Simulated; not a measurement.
System: Au₂S, space group Pn-3m (No. 224).

The cell holds 6 atoms.

Method: volume and cell lengths of one structure relaxed by several density functionals; plane waves with PAW datasets, Γ-centred k mesh. All runs: no spin polarisation.

| setting | value |
| --- | --- |
| occupations | Gaussian |
| smearing width | 0.02 eV |

The space group named is that of the starting cell.

Describe the result: the volume by functional. The cases: PBE+D3(BJ); PBE; PBEsol.

PBEsol gives 23.93 Å³/atom, PBE+D3(BJ) 24.33 Å³/atom and PBE 25.19 Å³/atom. The gap on the k mesh, in eV, is 2.085 for PBE+D3(BJ), 1.979 for PBE and 1.910 for PBEsol.

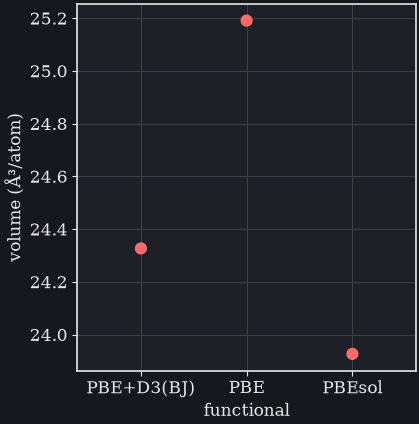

Run times: 3 of the runs behind this (inputs of 6 atoms) needed 17 to 28 s of wall time each, on one thread of Arm Neoverse V2. The hosts were shared, so the times are rough. The program was a development build.
